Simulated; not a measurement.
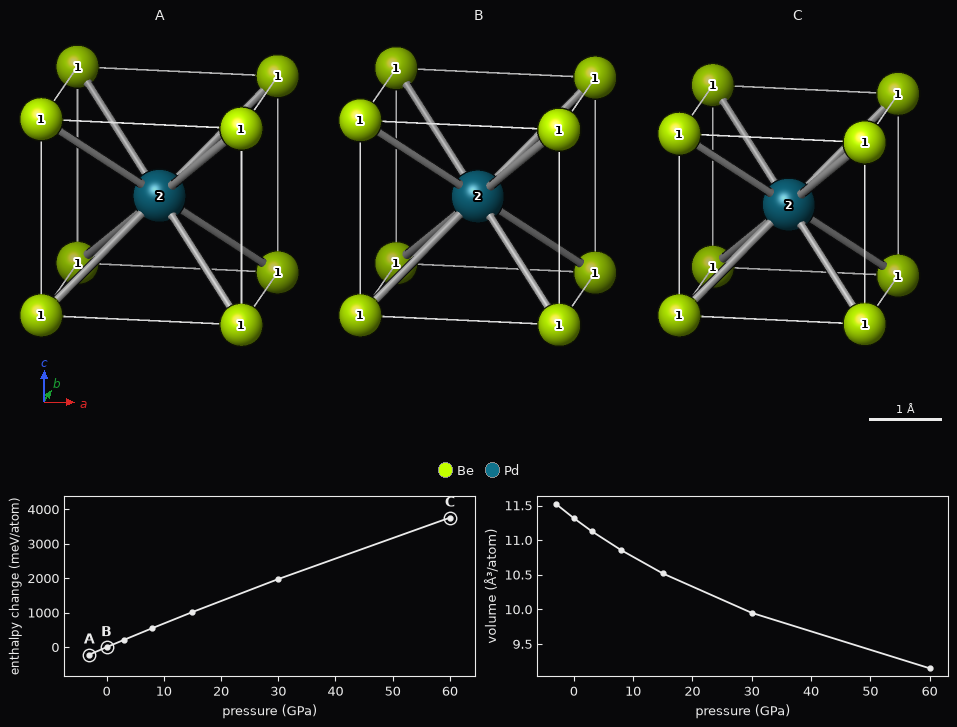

Members of a series of calculations on a crystal of BePd (set up in Pm-3m), marked on the first curve. A ball-and-stick model of the cell of the calculation, seen slightly off an axis.

Method: DFT PBE, scalar-relativistic, plane waves, PAW. Settings: plane-wave cutoff 420 eV; occupations gaussian; smearing width 0.1 eV; no spin polarisation. The k-mesh is chosen for each cell (14×14×14, 16×16×16).

Question: Describe the series.

Answer: The structure is relaxed at several pressures. A (pressure −3.0 GPa): enthalpy change −214 meV/atom, volume 11.52 Å³ per atom. B (pressure 0.0 GPa): enthalpy change 0.0 meV/atom, volume 11.32 Å³ per atom. C (pressure 60.0 GPa): enthalpy change 3760 meV/atom, volume 9.15 Å³ per atom. The rest compares A with C. Cell: a = b = c 2.846 → 2.635 Å (−7.4 %). Volume −20.6 %. Among the bonded contacts that change: Be–Pd 2.464 → 2.282 Å.

Time and hardware: 7 of the runs behind this (inputs of 2 atoms) needed 5.2 to 9.3 s of wall time each (median 7.2 s), on one thread of Arm Neoverse V1 (where recorded). For example: PBE cell relaxation, 9.3 s. Some hosts were shared, so the times are rough. The program was a development build.
